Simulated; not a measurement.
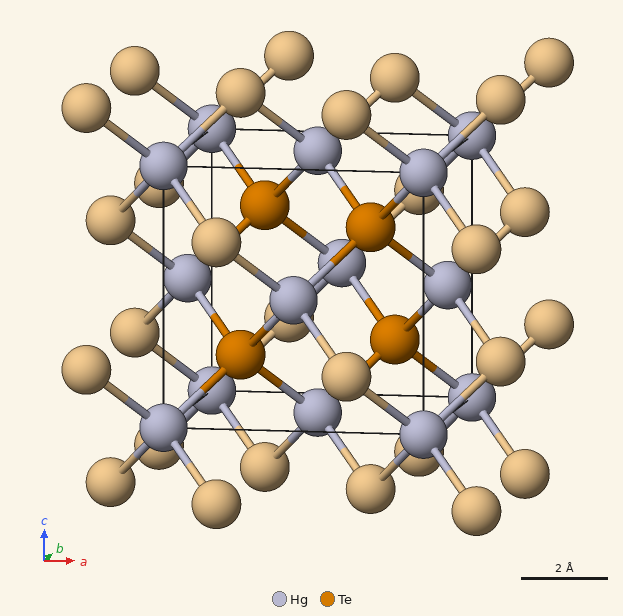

The image is a ball-and-stick drawing of a crystal, viewed slightly off an axis. The lines enclose the conventional unit cell; boundary atoms appear with their images. The bonded neighbours beyond the faces are included, in fainter colours.

- The formula is HgTe.
- Symmetry: F-43m (No. 216), face-centred cubic lattice.
- Prototype: zinc blende (sphalerite type).
- With Z = 4, the cell contains 4 Hg, 4 Te.
- Each Hg has four Te in a tetrahedral arrangement at about 2.7 Å. The neighbours of Te are four Hg in a tetrahedral arrangement at about 2.7 Å.
- The bonds build a three-dimensional framework.

The cell started as a structure as deposited in the Crystallography Open Database, with elements exchanged, so it need not be a known form of the compound. The cell was then strained or its atoms displaced on purpose. It was set up as input for a calculation with the program.

Timing: the PBE single point behind this (2 atoms in its input) was stopped at its time limit after 16 s of wall time on one thread (processor not recorded). The program was a development build.
